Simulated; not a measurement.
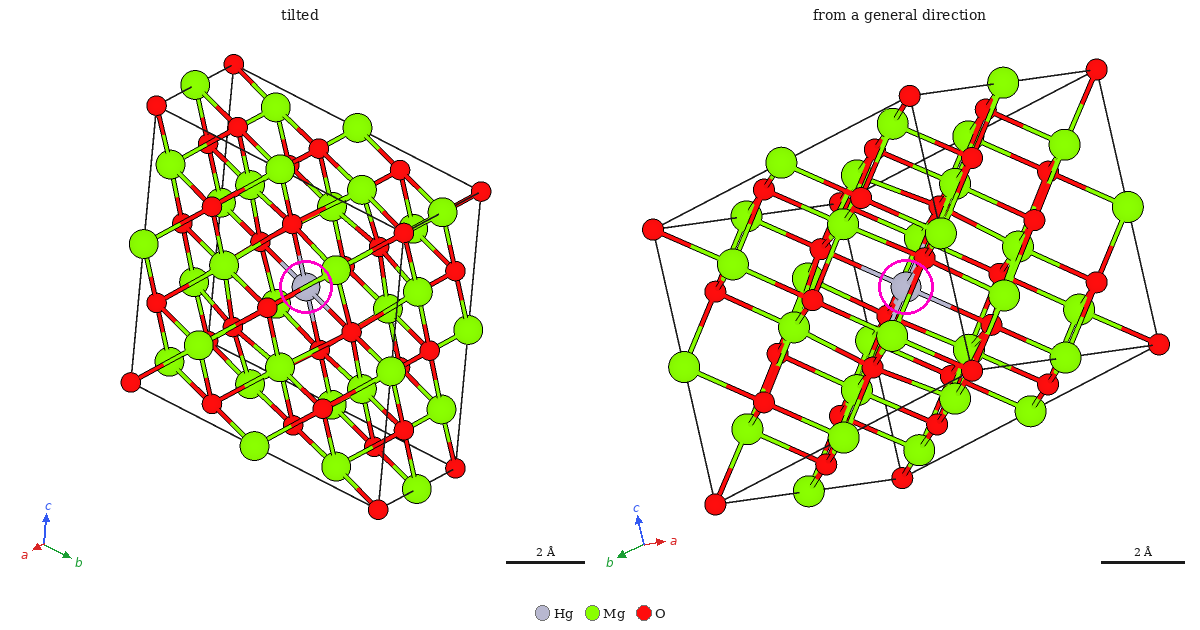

The image is a ball-and-stick drawing of a crystal, viewed slightly off an axis and from a general direction. The wireframe shows the supercell. The host is MgO, in a cell of 32 sites, and the cell is neutral. A ring marks the defect's site.

### What imperfection does the supercell contain?

Mercury on a magnesium site (a substitutional impurity). It is bonded to six O in an octahedral arrangement at about 2.3 Å.

The atoms were relaxed in the host's cell with the program, DFT PBEsol, scalar-relativistic, plane waves, PAW.

Run time: the PBEsol relaxation behind this (32 atoms in its input) took 6.9 s on 8 threads of Arm Neoverse V1, with a peak memory of 0.69 GiB. The machine was shared, and the program was a development build.
